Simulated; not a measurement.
# A series of single points on InGaP$_{2}$

System: InGaP$_{2}$ (R3m, 4 atoms in the cell).
Method: DFT PBEsol, scalar-relativistic, plane waves, PAW, no spin polarisation.

The 8 runs differ only in the geometry, by a shift of atoms along one path in a fixed cell. The shift s is measured from run 5: P4 moves along the Cartesian direction (0.00, 0.00, 1.00), and P3 with it in fixed proportion. The structure derives from a Materials Project entry.

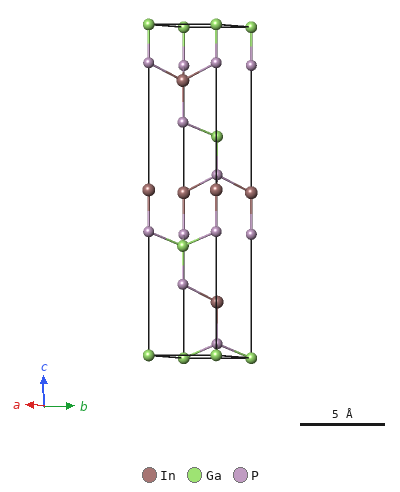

Figure 1. The structure of run 5 (ball-and-stick view of the cell 3 times as large as that of the calculation, set on its symmetry axes, seen at an oblique angle). An atom can appear more than once, as a periodic image.

### Input of run 5
```yaml
crystal:
  lattice:
    - [2.0273717651, 1.1705036343, 6.6343427726]
    - [-2.0273717651, 1.1705036343, 6.6343427726]
    - [0.0, -2.3410072687, 6.6343427726]
  atoms:
    - { symbol: In, position: [0.500247, 0.500247, 0.500247] }
    - { symbol: Ga, position: [0.000219, 0.000219, 0.000219] }
    - { symbol: P, position: [0.1158067292, 0.1158067292, 0.1158067292] }
    - { symbol: P, position: [0.6261897292, 0.6261897292, 0.6261897292] }
basis:
  ecutwfc: 420
kpoints:
  mp_grid: { grid: [12, 12, 12] }
hamiltonian:
  xc: pbesol
scf:
  occupations: { method: gaussian, width: 0.05 }
output:
  forces: true
  stress: true
  eigenvalues: true
```

Command:
```bash
dft run input.yaml --threads 1 --pin off --max-ram 2560MiB --backend cpu --events-out ev --progress --plain --runs-dir out
```

Run 3 differs from it as follows:
```diff
-    - { symbol: P, position: [0.1158067292, 0.1158067292, 0.1158067292] }
-    - { symbol: P, position: [0.6261897292, 0.6261897292, 0.6261897292] }
+    - { symbol: P, position: [0.1082701877, 0.1082701877, 0.1082701877] }
+    - { symbol: P, position: [0.6186531877, 0.6186531877, 0.6186531877] }
```

### Results, with one run withheld

```csv
run,shift s of P4 (Å),"free energy per atom, from the lowest run given (meV)",pressure (GPa),gap on the mesh (eV),force along the path (eV/Å)
1,−0.2250,243.37,0.95,0.32,8.035
2,−0.1875,174.92,−0.02,0.33,6.595
3,−0.1500,?,?,?,?
4,−0.0750,41.18,−1.89,0.40,3.106
5,0.0000,0.08,−2.45,0.44,1.344
6,0.1500,0.00,−2.45,0.47,−1.129
7,0.2250,29.05,−2.08,0.33,−1.926
8,0.3000,70.66,−1.56,0.24,−2.474
```

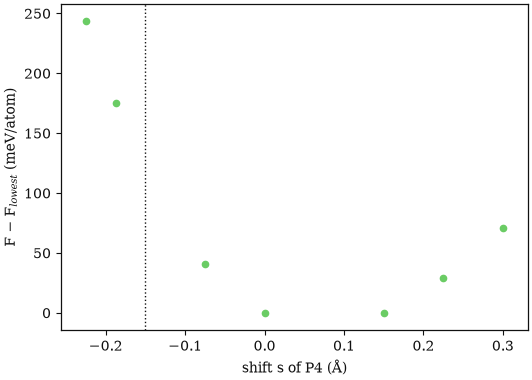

Figure 2. Free energy per atom of the runs given; the dotted line marks run 3.

Fit the runs given and predict run 3.

A cubic polynomial in the coordinate, fitted to the 7 runs given, misses them by at most 0.84 meV per atom. With x = s − 0.0268, it reads F = −7.9577 − 204.74 x + 2497.1 x² − 2556.5 x³ (meV per atom). At run 3 it gives 120.42 meV per atom, and the run itself gives 119.26. The slope of the fit gives a force −dF/ds of 5.310 eV/Å along the path (summed over the atoms that move), and the printed forces give 5.303 eV/Å. The fit has its minimum at s = 0.0708 Å. The gap on the mesh lies between 0.24 eV (run 8) and 0.47 eV (run 6); run 3 has 0.35 eV. These are gaps of this functional on this mesh, which can miss the band edges; they aren't the measured gap.

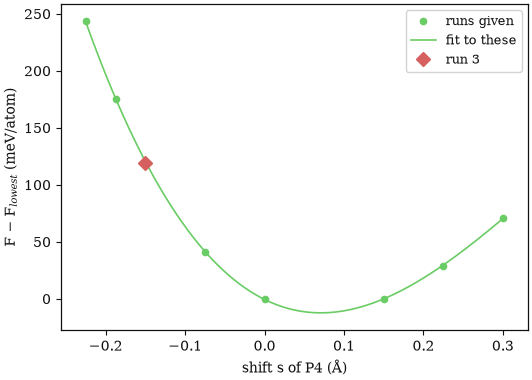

Figure 3. The fit and the withheld run.

### Output, shortened to warnings, some set-up lines, iterations and results (run 3)
```
Basis set: ecut = 420 eV, 1853 PW (Γ), FFT grids on a1−a3, a2−a3, a3, exchange–correlation on 60×60×96 points (8 copies of the dense FFT grid, shifted against one another)
Symmetry: 6 space group operations
k-points: 189 of 1728 (time reversal used)
Initial density: superposition of atomic densities (neutral atoms: chi_scale 0, normalization atom), corrected by the library's trained network
[...]
SCF iter   1: F=—  HF=-10749.237939 eV  |F-HF|=—  |Δ(HF+E_count)|=         —  Δρ=5.07e-3  dr2=3.91e-2  ethr=1.77e-3  ⟨swp⟩=6.6  Hψ=21127  notcnv=0
SCF iter   2: F=—  HF=-10749.227397 eV  |F-HF|=—  |Δ(HF+E_count)|=   1.05e-2  Δρ=1.99e-3  dr2=6.42e-3  ethr=1.08e-4  ⟨swp⟩=2.0  Hψ=7077  notcnv=0
SCF iter   3: F=—  HF=-10749.225996 eV  |F-HF|=—  |Δ(HF+E_count)|=   1.40e-3  Δρ=4.97e-4  dr2=4.25e-4  ethr=1.78e-5  ⟨swp⟩=2.0  Hψ=5469  notcnv=0
SCF iter   4: F=—  HF=-10749.226125 eV  |F-HF|=—  |Δ(HF+E_count)|=   1.29e-4  Δρ=2.65e-4  dr2=5.85e-5  ethr=1.18e-6  ⟨swp⟩=2.0  Hψ=7572  notcnv=0
SCF iter   5: F=—  HF=-10749.226108 eV  |F-HF|=—  |Δ(HF+E_count)|=   1.74e-5  Δρ=8.16e-5  dr2=8.05e-6  ethr=1.63e-7  ⟨swp⟩=2.0  Hψ=7605  notcnv=0
SCF iter   6: F=—  HF=-10749.226112 eV  |F-HF|=—  |Δ(HF+E_count)|=   3.95e-6  Δρ=2.71e-5  dr2=6.75e-7  ethr=2.24e-8  ⟨swp⟩=2.0  Hψ=7718  notcnv=0
SCF iter   7: F=-10749.226113 eV  HF=-10749.226113 eV  |F-HF|=4.73e-8  |Δ(HF+E_count)|=   1.16e-6  Δρ=5.27e-6  dr2=2.55e-8  ethr=2.78e-10  ⟨swp⟩=8.2  Hψ=21202  notcnv=0
SCF 1 converged in 7 iterations: F = -10749.226113 eV  dr2 = 2.55e-8
SCF converged after 7 iterations
Free energy (F): -10749.226113 eV
Harris-Foulkes:  -10749.226113 eV  (|F-HF|=4.73e-8)
Internal energy: -10749.226113 eV  (E = F + TS)
E sigma→0 (E₀):  -10749.226113 eV
Fermi energy:    6.950189 eV
--- Per-component energies (eV) ---
  E_band       = -131.059789
  E_kinetic    = 497.852397
  E_local      = -3677.099814  (includes V_loc(G=0)·N_el)
  E_nonlocal   = 862.851107
  E_hartree    = 1596.896034
  E_xc         = -402.814478
  E_vxc        = -277.864347  (∫ρ·V_xc dr)
  E_paw        = -7142.593082  (= ΣΔE_a)
  E_vpaw       = -730.592806  (= ΣTr[D̂ρ^β])
  E_aug_tail   = -0.000088  (compensation charges beyond the density's cutoff)
  E_ewald      = -2485.509260
  E_core_change = 1.191072  (= ΣΔE_core)
  E_smearing   = -0.000000  (= −TS)
  E_closure    = -0.000000  (closes the sum)
  Σ components = -10749.226113   (vs F -10749.226113, Δ=0.00e0)
--- Forces (eV/Å), atoms counted from 1 ---
  atom   1  In     0.00000000     0.00000000    -2.43559025
  atom   2  Ga     0.00000000     0.00000000    -2.86735836
  atom   3  P      0.00000000    -0.00000000     2.90252770
  atom   4  P      0.00000000    -0.00000000     2.40044103
  max |Σ_I F_I| component: 2.01e-5 eV/Å
--- Stress (GPa, compression-positive) ---
       -5.127751       0.000000       0.000000
        0.000000      -5.127751      -0.000000
        0.000000      -0.000000       7.852396
  P = ⅓ Tr σ = -0.8010 GPa (-8.010 kbar)
```

Run times: 8 timed runs behind this (PBEsol single point; inputs of 4 atoms) took 30 to 35 s of wall time each (median 32 s), on one thread of Arm Neoverse V2. The hosts were shared with other jobs. The program was a development build.
